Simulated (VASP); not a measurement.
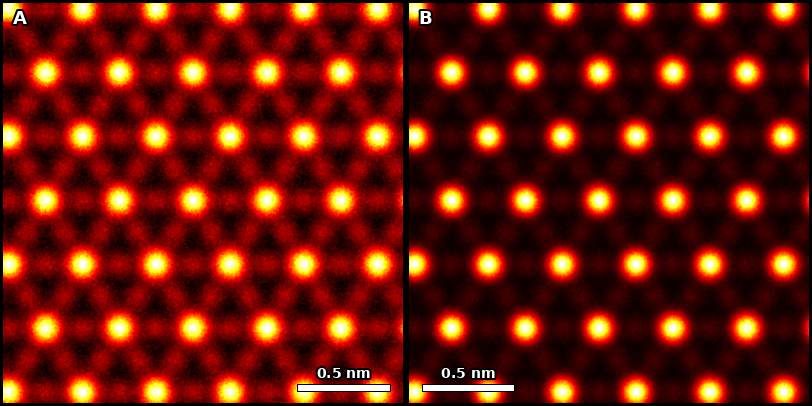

Two simulated images of the same area of Rb2WCl6 (Fm-3m, No. 225) along [111], with a probe of 1.24 Å. One is incoherent Z contrast (Z^1.7 per atom), the other the projected potential of neutral atoms blurred by the probe (iDPC-like, thin sample). Brightness is counted from the darkest point of the image. Shot noise was added. Structure: an entry of the Crystallography Open Database, as set up for an electronic-structure calculation.

Which panel is which, and how can one tell?

B is the Z-contrast image and A the potential image. The columns of 2 Cl per repeat reach about 8 % of the brightest peak (1 W + 2 Rb) in B but about 23 % in A, mainly since the potential grows much more slowly with atomic number.

Run time: the PBE single point behind this (9 atoms in its input) took 2.3 min of wall time on one MPI rank of Intel Xeon Platinum 8375C (Ice Lake). The command was `mpirun -np 1 vasp_std > vasp.out`. The host was shared, so the time is rough.
